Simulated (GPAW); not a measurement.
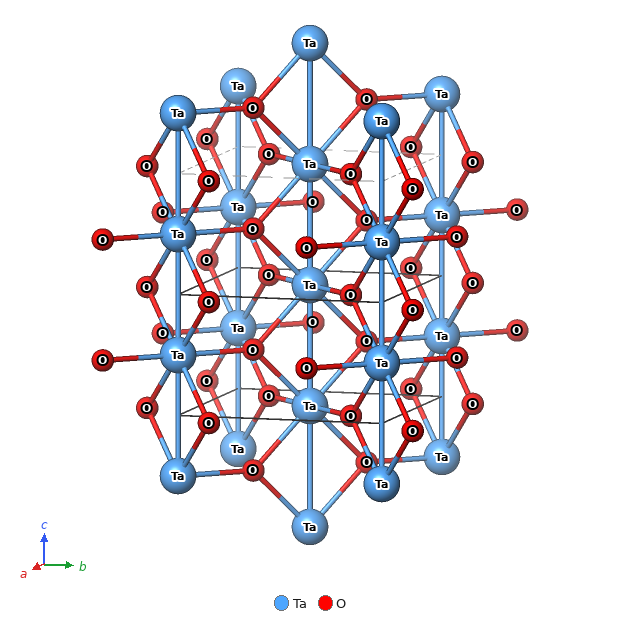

TaO2 (space group P4_2/mnm, No. 136). Coordinates: a cell listed in the Materials Project, as set up for an electronic-structure calculation.

Bonds are taken as O–Ta below 2.4 Å and Ta–Ta below 3.2 Å. Atoms with one bond or none are removed and atoms with two bonds are replaced by edges, until no such atom is left.

### What kind of net remains, and which atoms are its nodes?

A binodal (3,8)-connected, three-periodic net: O is a 3-connected node; Ta is an 8-connected node, in the ratio 2:1.

### Is the net interpenetrated?

It is a single net, without interpenetration.

### How many nodes does the smallest cycle have?

Three.

Cost: the PBE single point behind this (6 atoms in its input) needed 4.1 min of wall time on one thread of Arm Neoverse V1. The host was shared with other jobs, which can slow a run.
